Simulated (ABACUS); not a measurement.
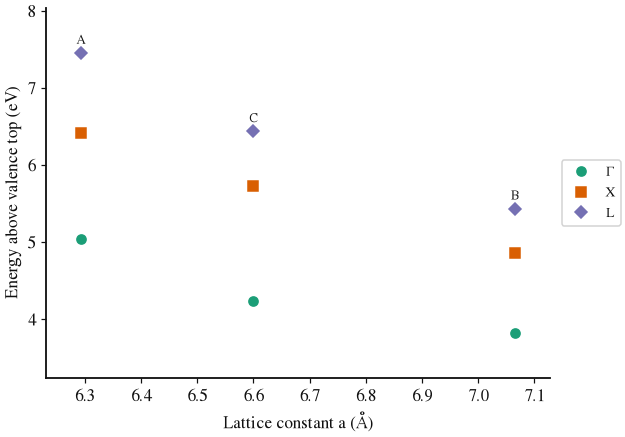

Lowest conduction level at each named k point, counted from the valence-band top at Γ, for three rocksalt crystals against the lattice constant, each in its database cell. All by ABACUS with rPW86PBE, without spin-orbit coupling, no moments; potentials: GBRV ultrasoft 1.5 PBE; SPMS ONCV 1.0 PBE.

Which letter is which compound? They are KI, KBr and KCl.

A is KCl; B is KI; C is KBr.

How does the value at Γ change from Cl to I?

KCl 5.04, KBr 4.24 and KI 3.82 eV: it falls at each step to the heavier element.

With the valence top at Γ, which of these have their lowest conduction level there too?

KCl, KBr and KI (direct among these points).

```csv
compound,a (Å),k mesh,Γ (eV),X (eV),L (eV)
KCl,6.293,6×6×6,5.04,6.41,7.45
KBr,6.600,6×6×6,4.24,5.73,6.44
KI,7.066,6×6×6,3.82,4.86,5.43
```

The potentials were made for another functional. LDA, GGA and most meta-GGA functionals understate gaps. Spin-orbit coupling is left out, which matters for I and Br. The cells aren't all at rest for this functional, so they lie at different pressures.

Time and hardware: 3 timed runs behind this (rPW86PBE band structure; inputs of 2 atoms) needed 6 to 47 s of wall time each, on 4 MPI ranks of AMD EPYC 9R14 (Zen 4) or Intel Xeon Platinum 8259CL (Skylake/Cascade Lake). The hosts were shared, so the times are rough.
